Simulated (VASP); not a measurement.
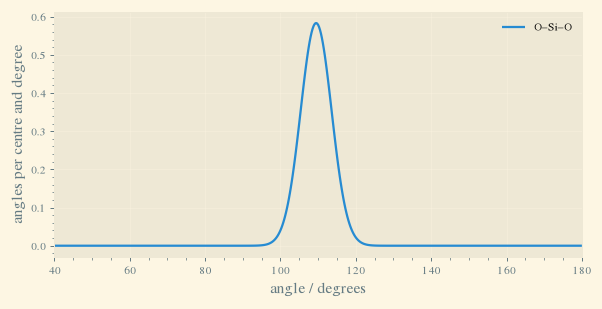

Bond-angle distributions computed from the structure of SiO2; each angle is a Gaussian of σ = 4.0°. Bonds counted: O–Si up to 2.05 Å. It is based on a cell listed in the Materials Project, as set up for an electronic-structure calculation.

**Give the groups of angles for each curve.**

O–Si–O: 108–111° (6 per centre)

**What coordination geometry do the angles point to, counting the bonds named above alone?**

Si has 4 O neighbours in a tetrahedral arrangement.

The structure has space group P3_121 (No. 152); other forms of this composition would give other results.

Time and hardware: the PBE single point behind this (9 atoms in its input) took 89 s (wall time) on one MPI rank of Intel Xeon Platinum 8488C (Sapphire Rapids). The host was shared with other jobs, which can slow a run.
